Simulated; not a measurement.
System: RbLaS2, space group R-3m, 4 atoms in the cell.

Space group R-3m:H (No. 166). a = 4.296 Å, b = 4.296 Å, c = 22.930 Å, α = 90.00°, β = 90.00°, γ = 120.00°
```tsv
atom	site	symmetry	x	y	z
Rb	3a	-3m	0.0000	0.0000	0.0000
La	3b	-3m	0.6667	0.3333	0.8333
S	6c	3m	0.3333	0.6667	0.9004
```

Computed with an electronic-structure code: DFT, PBE, PAW with the program's default frozen-core files, scalar-relativistic, no spin polarisation, 7×7×7 k mesh, 420 eV cutoff, Fermi-Dirac smearing of 0.03 eV.

Predict the main features of the band structure. The path is Γ–T–H2–H0–L–Γ–S0–S2–F.

A semiconductor. The gap along this path is 2.62 eV and indirect, from the valence-band top at Γ to the conduction-band bottom at F; the smallest direct gap is 2.82 eV, at F. Two bands meet at the valence-band top at Γ: it is doubly degenerate (spin aside). The next level lies only 0.18 eV lower. The top valence band spans 0.4 eV and the lowest conduction band 1.0 eV. The direct gaps are 3.71 eV at S2, 3.41 eV at L and 3.71 eV at H2.

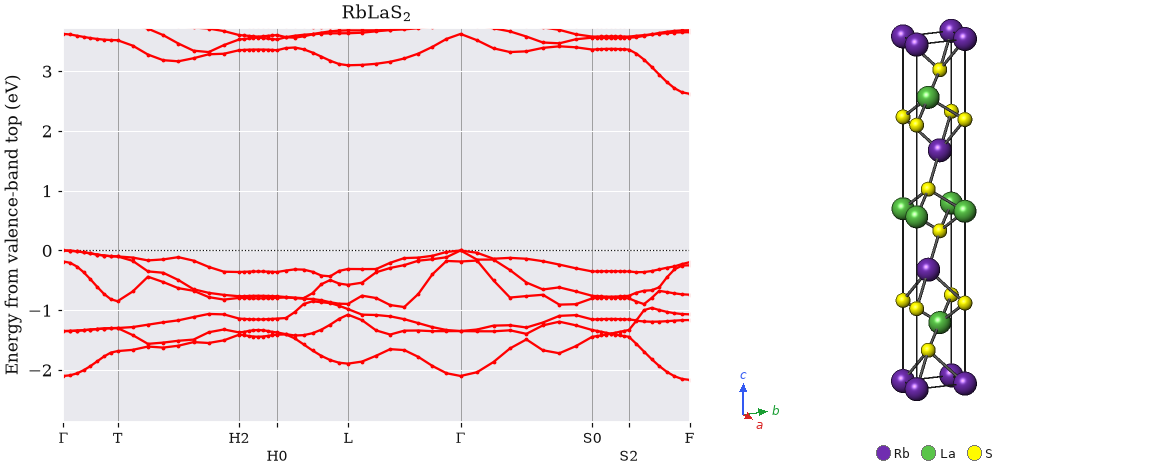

Band structure, beside the structure. Energies are counted from the top of the valence band. The path runs straight from each named point to the next.

Time and hardware: the run behind this (4 atoms in its input) took 28 s on one thread (processor not recorded). The program was a development build.
